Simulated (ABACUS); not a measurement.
## Band-structure run of HgSe

System: HgSe (2 atoms in the cell).
Method: Kohn-Sham DFT of a periodic cell, PBE, PseudoDojo NC SR 0.5 PBE standard, no spin polarisation (ABACUS 3.10.1).

The structure derives from an entry of the Crystallography Open Database. It belongs to a series of runs on one base structure; here: bands on the converged density.

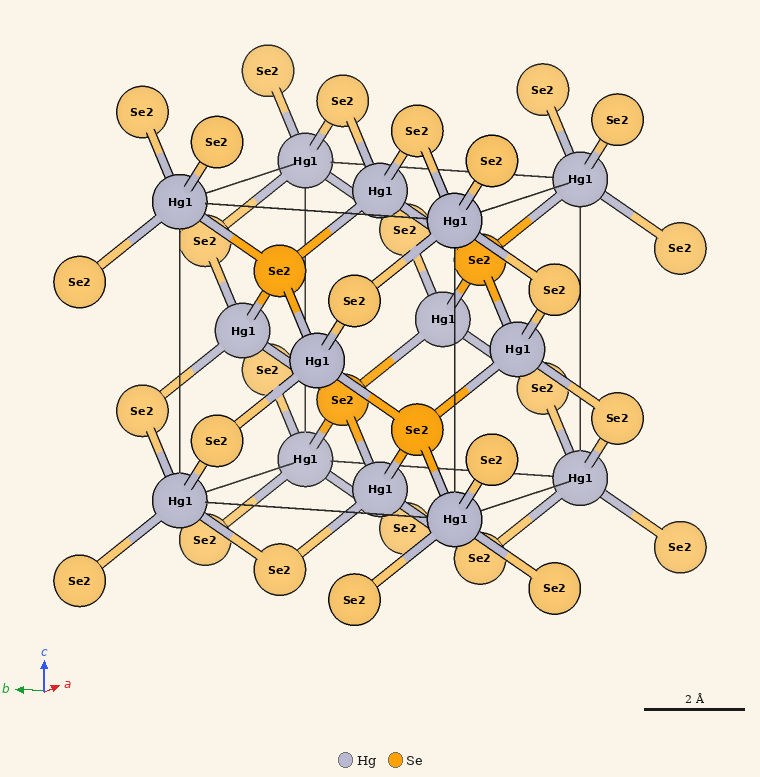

The input geometry (ball-and-stick view of the cell 4 times as large as that of the calculation, set on its symmetry axes, seen at an oblique angle; neighbours outside the cell are drawn fainter; atoms are numbered from 1 in the order of the input).

Input file:
```
INPUT_PARAMETERS
suffix              HgSe
calculation         nscf
basis_type          lcao
pseudo_dir          ./
orbital_dir         ./
symmetry            -1
dft_functional      pbe
ecutwfc             100.0
pseudo_rcut         10
nspin               1
nbands              19
ks_solver           genelpa
smearing_method     fd
smearing_sigma      0.00367493
scf_thr             1e-07
scf_nmax            100
mixing_type         broyden
mixing_beta         0.7
init_chg            file
out_band            1
```

File STRU:
```
ATOMIC_SPECIES
Hg 200.5920 Hg.upf
Se 78.9710 Se.upf

NUMERICAL_ORBITAL
Hg_confined-atom_7au_2s1p1d.orb
Se_confined-atom_7au_1s1p1d.orb

LATTICE_CONSTANT
8.1216555201

LATTICE_VECTORS
0.0000000000 0.7071067812 0.7071067812
0.7071067812 0.0000000000 0.7071067812
0.7071067812 0.7071067812 0.0000000000

ATOMIC_POSITIONS
Cartesian

Hg
0.0
1
0.0000000000 0.0000000000 0.0000000000 1 1 1

Se
0.0
1
1.0606601718 1.0606601718 1.0606601718 1 1 1
```

File KPT:
```
K_POINTS
12
Line
0.00000000 0.00000000 0.00000000 10 // G
0.50000000 0.00000000 0.50000000 10 // X
0.50000000 0.25000000 0.75000000 10 // W
0.37500000 0.37500000 0.75000000 10 // K
0.00000000 0.00000000 0.00000000 10 // G
0.50000000 0.50000000 0.50000000 10 // L
0.62500000 0.25000000 0.62500000 10 // U
0.50000000 0.25000000 0.75000000 10 // W
0.50000000 0.50000000 0.50000000 10 // L
0.37500000 0.37500000 0.75000000 1 // K
0.62500000 0.25000000 0.62500000 10 // U
0.50000000 0.00000000 0.50000000 1 // X
```

Run on 4 threads of Intel Xeon (Sapphire Rapids), 16 GiB of memory available, shared host.

Run as:
```bash
OMP_NUM_THREADS=1 mpirun -np 4 abacus > log
```

What the program printed:
```
ABACUS v3.10.1

               Atomic-orbital Based Ab-initio Computation at UStc

 ------------------------------------------------------------------------------------

 READING GENERAL INFORMATION
                           global_out_dir = OUT.HgSe/
                           global_in_card = INPUT
                               pseudo_dir = ./
                              orbital_dir = ./
                                    DSIZE = 4
                                    GSIZE = 1

 READING UNITCELL INFORMATION
                                    ntype = 2
                  lattice constant (Bohr) = 8.12166
              lattice constant (Angstrom) = 4.29779

 READING ATOM TYPE 1
                               atom label = Hg
                      L=0, number of zeta = 2
                      L=1, number of zeta = 1
                      L=2, number of zeta = 1
             number of atom for this type = 1

 READING ATOM TYPE 2
                               atom label = Se
                      L=0, number of zeta = 1
                      L=1, number of zeta = 1
                      L=2, number of zeta = 1
             number of atom for this type = 1

                        TOTAL ATOM NUMBER = 2
CARTESIAN COORDINATES ( UNIT =       8.121655520100 Bohr ).
    atom                   x                   y                   z     mag                  vx                  vy                  vz
tauc_Hg1            0.0000000000        0.0000000000        0.0000000000  0.0000        0.0000000000        0.0000000000        0.0000000000
tauc_Se1            1.0606601718        1.0606601718        1.0606601718  0.0000        0.0000000000        0.0000000000        0.0000000000

                          Volume (Bohr^3) = 378.808
                             Volume (A^3) = 56.1334

 Lattice vectors: (Cartesian coordinate: in unit of a_0)
                   +0           +0.707107           +0.707107
            +0.707107                  +0           +0.707107
            +0.707107           +0.707107                  +0
 Reciprocal vectors: (Cartesian coordinate: in unit of 2 pi/a_0)
            -0.707107           +0.707107           +0.707107
            +0.707107           -0.707107           +0.707107
            +0.707107           +0.707107           -0.707107
 The esolver type has been set to : ksdft_lcao

                PAO radial cut off (Bohr) = 10

 Read in pseudopotential file is Hg.upf
                     pseudopotential type = NC
          exchange-correlation functional = PBE
                 nonlocal core correction = 1
                        valence electrons = 20
                                     lmax = 3
                           number of zeta = 4
                     number of projectors = 7
                           L of projector = 0
                           L of projector = 0
                           L of projector = 1
                           L of projector = 1
                           L of projector = 2
                           L of projector = 2
                           L of projector = 3
                PAO radial cut off (Bohr) = 10

 Read in pseudopotential file is Se.upf
                     pseudopotential type = NC
          exchange-correlation functional = PBE
                 nonlocal core correction = 1
                        valence electrons = 16
                                     lmax = 2
                           number of zeta = 3
                     number of projectors = 6
                           L of projector = 0
                           L of projector = 0
                           L of projector = 1
                           L of projector = 1
                           L of projector = 2
                           L of projector = 2
     initial pseudo atomic orbital number = 19

 SETUP THE ELECTRONS NUMBER
            electron number of element Hg = 20
      total electron number of element Hg = 20
            electron number of element Se = 16
      total electron number of element Se = 16
            AUTOSET number of electrons:  = 36
                           occupied bands = 18
                                   NLOCAL = 19
                                   NBANDS = 19
                                   NBANDS = 19
                                   NLOCAL = 19

%%%%%%%%%%%%%%%%%%%%%%%%%%%%%%%%%%%%%%%%%%%%%%%%%%%%%%%%%%%%%%%%%%%%%%%%%%%%%%%%%%%%%%%%%%%%%%%%%%%%%%%%%%
 Warning: the number of valence electrons in pseudopotential > 12 for Hg: [Xe] 4f14 5d10 6s2
 Warning: the number of valence electrons in pseudopotential > 6 for Se: [Ar] 3d10 4s2 4p4
 Pseudopotentials with additional electrons can yield (more) accurate outcomes, but may be less efficient.
 If you're confident that your chosen pseudopotential is appropriate, you can safely ignore this warning.
%%%%%%%%%%%%%%%%%%%%%%%%%%%%%%%%%%%%%%%%%%%%%%%%%%%%%%%%%%%%%%%%%%%%%%%%%%%%%%%%%%%%%%%%%%%%%%%%%%%%%%%%%%

 SETUP THE PLANE WAVE BASIS
 energy cutoff for charge/potential (unit:Ry) = 400
            fft grid for charge/potential = [ 54, 54, 54 ]
                        fft grid division = [ 2, 2, 2 ]
        big fft grid for charge/potential = [ 27, 27, 27 ]
                                     nbxx = 5103
                                     nrxx = 40824

 SETUP PLANE WAVES FOR CHARGE/POTENTIAL
                    number of plane waves = 51253
                         number of sticks = 1813

 PARALLEL PW FOR CHARGE/POTENTIAL
     PROC   COLUMNS(POT)             PW
        1            454          12815
        2            453          12812
        3            453          12814
        4            453          12812
 --------------- sum -------------------
        4           1813          51253
                            number of |g| = 448
                                  max |g| = 668
                                  min |g| = 1.5

----------- Double Check Mixing Parameters Begin ------------
mixing_type: broyden
mixing_beta: 0.7
mixing_gg0: 1
mixing_gg0_min: 0.1
mixing_ndim: 8
----------- Double Check Mixing Parameters End ------------

 SETUP K-POINTS
                                    nspin = 1
                                   nkstot = 102
K-POINTS DIRECT COORDINATES
 KPOINTS    DIRECT_X    DIRECT_Y    DIRECT_Z  WEIGHT
       1  0.00000000  0.00000000  0.00000000  1.0000
       2  0.05000000  0.00000000  0.05000000  1.0000
       3  0.10000000  0.00000000  0.10000000  1.0000
       4  0.15000000  0.00000000  0.15000000  1.0000
       5  0.20000000  0.00000000  0.20000000  1.0000
       6  0.25000000  0.00000000  0.25000000  1.0000
       7  0.30000000  0.00000000  0.30000000  1.0000
       8  0.35000000  0.00000000  0.35000000  1.0000
       9  0.40000000  0.00000000  0.40000000  1.0000
      10  0.45000000  0.00000000  0.45000000  1.0000
      11  0.50000000  0.00000000  0.50000000  1.0000
      12  0.50000000  0.02500000  0.52500000  1.0000
      13  0.50000000  0.05000000  0.55000000  1.0000
      14  0.50000000  0.07500000  0.57500000  1.0000
      15  0.50000000  0.10000000  0.60000000  1.0000
      16  0.50000000  0.12500000  0.62500000  1.0000
      17  0.50000000  0.15000000  0.65000000  1.0000
      18  0.50000000  0.17500000  0.67500000  1.0000
      19  0.50000000  0.20000000  0.70000000  1.0000
      20  0.50000000  0.22500000  0.72500000  1.0000
      21  0.50000000  0.25000000  0.75000000  1.0000
      22  0.48750000  0.26250000  0.75000000  1.0000
      23  0.47500000  0.27500000  0.75000000  1.0000
      24  0.46250000  0.28750000  0.75000000  1.0000
      25  0.45000000  0.30000000  0.75000000  1.0000
      26  0.43750000  0.31250000  0.75000000  1.0000
      27  0.42500000  0.32500000  0.75000000  1.0000
      28  0.41250000  0.33750000  0.75000000  1.0000
      29  0.40000000  0.35000000  0.75000000  1.0000
      30  0.38750000  0.36250000  0.75000000  1.0000
[... 72 further k points ...]

           k-point number in this process = 102
       minimum distributed K point number = 102

[... K-POINTS CARTESIAN COORDINATES: 102 rows ...]

[... K-POINTS DIRECT COORDINATES: 102 rows ...]

 SETUP PLANE WAVES FOR WAVE FUNCTIONS
     energy cutoff for wavefunc (unit:Ry) = 100
              fft grid for wave functions = [ 54, 54, 54 ]
                    number of plane waves = 7727
                         number of sticks = 511

 PARALLEL PW FOR WAVE FUNCTIONS
     PROC   COLUMNS(POT)             PW
        1            128           1931
        2            128           1933
        3            128           1933
        4            127           1930
 --------------- sum -------------------
        4            511           7727

 SET NONLOCAL PSEUDOPOTENTIAL PROJECTORS
 SET NONLOCAL PSEUDOPOTENTIAL PROJECTORS
 max number of nonlocal projetors among all species is 7

 -------------------------------------------
 NONSELF-CONSISTENT
 -------------------------------------------

 SETUP SEARCHING RADIUS FOR PROGRAM TO SEARCH ADJACENT ATOMS
                  longest orb rcut (Bohr) = 7
   longest nonlocal projector rcut (Bohr) = 1.94
                     search radius (Bohr) = 17.9
              searching radius is (Bohr)) = 17.9
         searching radius unit is (Bohr)) = 8.12
                         PeriodicBoundary = 1
                        Radius(unit:lat0) = 2.2
                                   glayer = [ 4, 4, 4 ]
                             glayer_minus = [ 3, 3, 3 ]

Find the coordinate range of the input atom(unit:lat0).
                                  min_tau = [ -4.24, -4.24, -4.24 ]
                                  max_tau = [ 5.3, 5.3, 5.3 ]
                                BoxNumber = [ 7, 7, 7 ]

 SETUP EXTENDED REAL SPACE GRID FOR GRID INTEGRATION
                          real space grid = [ 54, 54, 54 ]
                 big cell numbers in grid = [ 27, 27, 27 ]
             meshcell numbers in big cell = [ 2, 2, 2 ]
                        extended fft grid = [ 29, 29, 29 ]
                dimension of extened grid = [ 86, 86, 86 ]
                            UnitCellTotal = 125
              Atom number in sub-FFT-grid = 2
    Local orbitals number in sub-FFT-grid = 19
                                ParaV.nnr = 4150
                                 init_chg = file
 try to read charge from file
 Read in the charge density: OUT.HgSe//HgSe-CHARGE-DENSITY.restart

 LCAO ALGORITHM --------------- ION=   1  ELEC=   1--------------------------------
[... levels at 102 k points of this process ...]

 Density error is 0.00000000000
----------------------------------------------------------
     Energy           Rydberg                 eV
----------------------------------------------------------
 E_KohnSham     -575.5402945345      -7830.6274342674
 E_KS(sigma->0) -575.5400479136      -7830.6240788180
 E_Harris       -575.5402945345      -7830.6274342674
 E_band         -60.4884378413       -822.9874177602
 E_one_elec     -344.4973563464      -4687.1269922472
 E_Hartree      179.5076233618       2442.3265121578
 E_xc           -104.0044016791      -1415.0524799161
 E_Ewald        -306.5456666290      -4170.7677633630
 E_entropy(-TS) -0.0004932418        -0.0067108988
 E_descf        0.0000000000         0.0000000000
 E_exx          0.0000000000         0.0000000000
 E_Fermi        0.7642307650         10.3978929914
----------------------------------------------------------

 charge density convergence is achieved
 final etot is -7830.6274343 eV
 EFERMI = 10.397892991 eV

 STATE ENERGY(eV) AND OCCUPATIONS    NSPIN == 1
 1/102 kpoint (Cartesian) = 0.0000 0.0000 0.0000 (1589 pws)
       1       -105.617      0.0196078
       2       -54.0000      0.0196078
       3       -54.0000      0.0196078
       4       -54.0000      0.0196078
       5       -35.2721      0.0196078
       6       -35.2721      0.0196078
       7       -35.2721      0.0196078
       8       -35.2608      0.0196078
       9       -35.2608      0.0196078
      10       -3.06707      0.0196078
      11        1.93418      0.0196078
      12        1.93418      0.0196078
      13        1.93418      0.0196078
      14        2.52672      0.0196078
      15        2.52672      0.0196078
      16        8.87278      0.0196078
      17        10.3318      0.0154773
      18        10.3318      0.0154773
      19        10.3318      0.0154773

 2/102 kpoint (Cartesian) = 0.0000 0.070711 0.0000 (1589 pws)
       1       -105.617      0.0196078
       2       -54.0000      0.0196078
       3       -54.0000      0.0196078
       4       -54.0000      0.0196078
       5       -35.2721      0.0196078
       6       -35.2721      0.0196078
       7       -35.2721      0.0196078
       8       -35.2608      0.0196078
       9       -35.2608      0.0196078
      10       -3.04664      0.0196078
      11        1.93383      0.0196078
      12        1.94316      0.0196078
      13        1.94316      0.0196078
      14        2.52321      0.0196078
      15        2.52897      0.0196078
      16        8.63366      0.0196078
      17        10.2800      0.0179126
      18        10.2800      0.0179126
      19        10.5788    0.000512473

 3/102 kpoint (Cartesian) = 0.0000 0.14142 0.0000 (1585 pws)
       1       -105.617      0.0196078
       2       -54.0000      0.0196078
       3       -54.0000      0.0196078
       4       -54.0000      0.0196078
       5       -35.2721      0.0196078
       6       -35.2721      0.0196078
       7       -35.2721      0.0196078
       8       -35.2608      0.0196078
       9       -35.2608      0.0196078
      10       -2.98686      0.0196078
      11        1.93464      0.0196078
      12        1.96968      0.0196078
      13        1.96968      0.0196078
      14        2.51355      0.0196078
      15        2.53549      0.0196078
      16        8.14536      0.0196078
      17        10.1302      0.0195155
      18        10.1302      0.0195155
      19        11.0835    2.17333e-08

 4/102 kpoint (Cartesian) = 0.0000 0.21213 0.0000 (1597 pws)
       1       -105.617      0.0196078
       2       -54.0001      0.0196078
       3       -54.0000      0.0196078
       4       -54.0000      0.0196078
       5       -35.2722      0.0196078
       6       -35.2721      0.0196078
       7       -35.2721      0.0196078
       8       -35.2608      0.0196078
       9       -35.2608      0.0196078
      10       -2.89229      0.0196078
      11        1.94169      0.0196078
      12        2.01244      0.0196078
      13        2.01244      0.0196078
      14        2.50079      0.0196078
      15        2.54565      0.0196078
      16        7.59668      0.0196078
      17        9.89880      0.0196069
      18        9.89880      0.0196069
      19        11.6378    3.33294e-13

 5/102 kpoint (Cartesian) = 0.0000 0.28284 0.0000 (1596 pws)
       1       -105.617      0.0196078
       2       -54.0001      0.0196078
       3       -54.0001      0.0196078
       4       -54.0001      0.0196078
       5       -35.2722      0.0196078
       6       -35.2721      0.0196078
       7       -35.2721      0.0196078
       8       -35.2608      0.0196078
       9       -35.2608      0.0196078
      10       -2.77068      0.0196078
      11        1.96105      0.0196078
      12        2.06909      0.0196078
      13        2.06909      0.0196078
      14        2.49129      0.0196078
      15        2.55849      0.0196078
      16        7.03681      0.0196078
      17        9.60993      0.0196078
      18        9.60993      0.0196078
      19        12.1657    8.65395e-18

 6/102 kpoint (Cartesian) = 0.0000 0.35355 0.0000 (1590 pws)
       1       -105.617      0.0196078
       2       -54.0002      0.0196078
       3       -54.0001      0.0196078
       4       -54.0001      0.0196078
       5       -35.2723      0.0196078
       6       -35.2721      0.0196078
       7       -35.2721      0.0196078
       8       -35.2608      0.0196078
       9       -35.2607      0.0196078
      10       -2.63289      0.0196078
      11        1.99542      0.0196078
      12        2.13589      0.0196078
      13        2.13589      0.0196078
      14        2.49760      0.0196078
      15        2.57275      0.0196078
      16        6.47903      0.0196078
      17        9.29261      0.0196078
      18        9.29261      0.0196078
      19        12.6278    8.38216e-22

[... levels at 96 further k points ...]

 --------------------------------------------
 !FINAL_ETOT_IS -7830.627434267355 eV
 --------------------------------------------

 Output bands in file: OUT.HgSe/BANDS_1.dat
```

Standard output:
```
ABACUS v3.10.1

               Atomic-orbital Based Ab-initio Computation at UStc

%%%%%%%%%%%%%%%%%%%%%%%%%%%%%%%%%%%%%%%%%%%%%%%%%%%%%%%%%%%%%%%%%%%%%%%%%%%%%%%%%%%%%%%%%%%%%%%%%%%%%%%%%
 Warning: the number of valence electrons in pseudopotential > 12 for Hg: [Xe] 4f14 5d10 6s2
 Warning: the number of valence electrons in pseudopotential > 6 for Se: [Ar] 3d10 4s2 4p4
 Pseudopotentials with additional electrons can yield (more) accurate outcomes, but may be less efficient.
 If you're confident that your chosen pseudopotential is appropriate, you can safely ignore this warning.
%%%%%%%%%%%%%%%%%%%%%%%%%%%%%%%%%%%%%%%%%%%%%%%%%%%%%%%%%%%%%%%%%%%%%%%%%%%%%%%%%%%%%%%%%%%%%%%%%%%%%%%%%

 UNIFORM GRID DIM        : 54 * 54 * 54
 UNIFORM GRID DIM(BIG)   : 27 * 27 * 27
 ---------------------------------------------------------
 ---------------------------------------------------------
 SPIN    KPOINTS         PROCESSORS  THREADS     NBASE
 1       102             4           4           19
 ---------------------------------------------------------
 Use Systematically Improvable Atomic bases
 ---------------------------------------------------------
 ELEMENT ORBITALS        NBASE       NATOM       XC
 Hg      2s1p1d-7au      10          1
 Se      1s1p1d-7au      9           1
 ---------------------------------------------------------
 Initial plane wave basis and FFT box
 ---------------------------------------------------------
 -------------------------------------------
 NONSELF-CONSISTENT :
 -------------------------------------------
 START CHARGE      : file
 ITER       ETOT/eV          EDIFF/eV         DRHO     TIME/s
 GE1     -7.83062743e+03   0.00000000e+00   0.0000e+00   0.18
```

Key numbers:

| quantity | value |
| --- | --- |
| outcome | converged |
| space group (tolerance 0.01 Å) | F-43m (216) |
| electrons treated | 36 |
| Fermi energy of the self-consistent step | 10.388 eV |
| wall time | 0.62 s (CPU time 2.2 s) |
| peak memory | 0.36 GiB |

Remarks:

Settings chosen away from the usual ones: bands on the converged density. The settings depart from the standard set-up of this series, which can bear on the numbers. Points of doubt noted for this run: home made orbitals. Spin–orbit coupling is left out, which matters for Hg.
